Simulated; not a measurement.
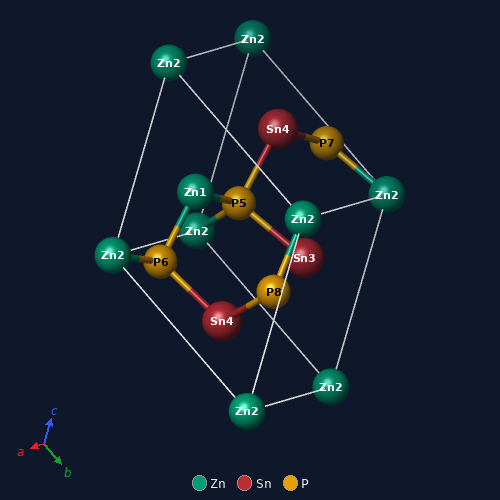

The system is ZnSnP₂ (I-42d, No. 122; 8 atoms in the cell); the picture shows the reference structure. The energy is mapped over two homogeneous strains (x along [1 0 0], y along [0 1 0], z along [0 0 1] of the conventional cell). Coordinates scanned: (1) engineering shear strain xz; (2) normal strain along z. Nothing is relaxed (fractional coordinates fixed). The scan uses a 7 × 7 grid; 28 points were computed and 21 follow by symmetry. Points are written as (first, second). Energies: meV/atom, counted from the lowest grid point. The band gap closes in part of the range. All numbers below come from an electronic-structure code, DFT PBEsol, scalar-relativistic, plane waves, PAW. Settings: cutoff 520 eV, k-mesh 8×8×8, gaussian smearing 0.05 eV, no spin polarisation.

Its coordinates:

```xyz
8
Lattice="-2.8106 2.8106 5.6407 2.8106 -2.8106 5.6407 2.8106 2.8106 -5.6407" Properties=species:S:1:pos:R:3 pbc="T T T"
Zn    0.0000    2.8106    2.8204
Zn    0.0000    0.0000    0.0000
Sn    2.8106    0.0000    2.8204
Sn    0.0000    0.0000    5.6407
P     1.2675    1.4053    1.4102
P    -1.4053    1.5431    4.2306
P     4.2159    1.2675   -1.4102
P     1.5431    1.4053    7.0509
```

Range: engineering shear strain xz from −22.0 to 22.0 %; normal strain along z from −11.0 to 11.0 %.

What will the energy surface look like?

Answer. The lowest grid point is at (0.0 %, 0.0 %). It is the only kind of minimum in the scanned range. The highest grid point, (−22.0 %, −11.0 %), lies 515 meV/atom above the lowest. Round the minimum the two coordinates are nearly uncoupled.

```csv
"normal strain along z ↓, engineering shear strain xz →",−22.0,−14.7,−7.3,0.0,7.3,14.7,22.0
11.0,250,156,102,85,102,156,250
7.3,238,125,60,39,60,125,238
3.7,247,112,35,10,35,112,247
0.0,277,120,29,0,29,120,277
−3.7,330,150,45,11,45,150,330
−7.3,409,203,83,44,83,203,409
−11.0,515,283,146,101,146,283,515
```

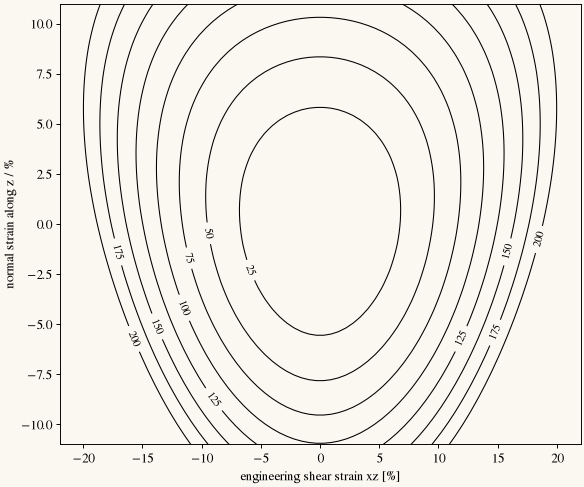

The picture shows contour lines labelled in meV/atom (none above 200). Between grid points the surface is interpolated.

Each point was launched as `dft run input.yaml --threads 2 --pin off --max-ram 4096MiB --backend cpu --events-out ev --progress --plain --runs-dir out`. The whole map (28 points run) took 19 min on 2 threads of Intel(R) Xeon(R) 6975P-C (Granite Rapids), with other jobs on the host.
